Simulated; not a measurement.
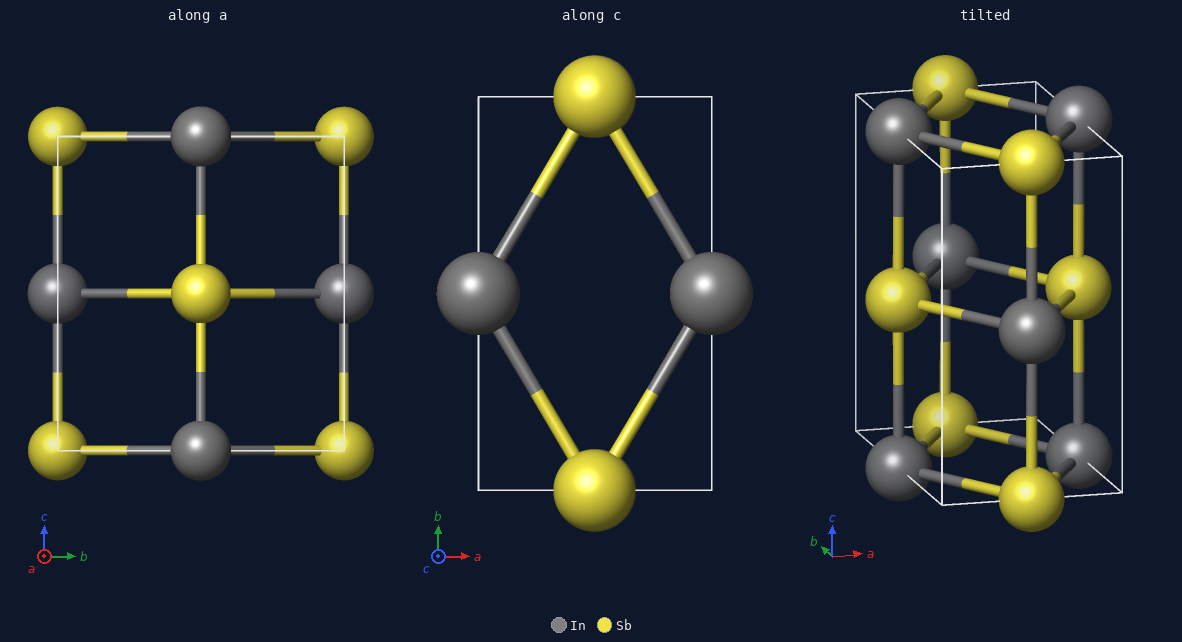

View along the a axis, along the c axis and slightly off an axis, drawn as a ball-and-stick model. One drawn cell (a repeat of the simulation cell) is framed, with atoms on its boundary repeated.

Bond cut-offs: In–Sb up to 3.65 Å (cut-off distances).

Read off the composition.

Answer. InSb. The cell holds 2 In, 2 Sb, counting shared atoms by their share.

What extended units do the bonds make?

Answer. The bonds build a three-dimensional framework.

Its origin is a structure listed in the Materials Project. The picture shows the end point of a geometry optimisation with the program, DFT PBE, scalar-relativistic, plane waves, PAW.
